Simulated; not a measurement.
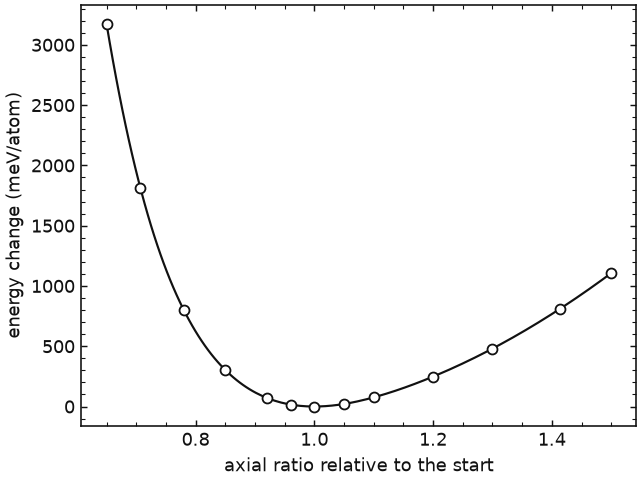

The plot gives the computed energy change against relative axial ratio for YSe, space group Fm-3m (No. 225).

Starting cell:
```yaml
crystal:
  lattice:
    - [0.00000, 2.87500, 2.87500]
    - [2.87500, 0.00000, 2.87500]
    - [2.87500, 2.87500, 0.00000]
  atoms:
    - { symbol: Y, position: [0.00000, 0.00000, 0.00000] }
    - { symbol: Se, position: [0.50000, 0.50000, 0.50000] }
```

How it was computed, with an electronic-structure code: deformation of a crystal at fixed volume, lengths along the axis scaled against those across it, fractional coordinates fixed, by plane-wave density functional theory with PAW datasets, free energies less that of the undisturbed cell, pressure positive in compression; scalar-relativistic. Level: r2SCAN, no spin polarisation.

- wave cutoff: 500 eV
- k mesh: 16×16×16
- occupations: Gaussian
- smearing width: 0.15 eV
- k shift: (0, 0, 0) (mesh steps)
- start: as given
- path: tetragonal
- axis direction: (0, 0, 1) (Cartesian unit vector)

From this curve and the settings, what does the calculation give for the pressure at the same points?

The pressure goes from 55.6 GPa at relative axial ratio 0.650 to 30.3 GPa at 1.500, not monotonically, with a low of 0.4 GPa at 1.000.

| axial ratio relative to the start | pressure (GPa) |
| --- | --- |
| 0.650 | 55.6 |
| 0.707 | 36.1 |
| 0.780 | 17.8 |
| 0.850 | 7.4 |
| 0.920 | 2.1 |
| 0.960 | 0.8 |
| 1.000 | 0.4 |
| 1.050 | 1.0 |
| 1.100 | 2.4 |
| 1.200 | 7.4 |
| 1.300 | 14.0 |
| 1.414 | 22.9 |
| 1.500 | 30.3 |

Caveats: atoms far too close at some points of the scan; no spin polarisation, a magnetic state may lie lower; reference crystal is not relaxed.

Cost: 13 of the runs behind this (r2SCAN single point; inputs of 2 atoms) took 17 to 55 s of wall time each (median 38 s), on one thread of Arm Neoverse V1 or Intel Xeon 6975P-C (Granite Rapids). Launch command: `dft run input.yaml --threads 1 --pin off --max-ram 2560MiB --backend cpu --events-out ev --progress --plain --runs-dir out`. The hosts were shared with other jobs. The program was a development build.
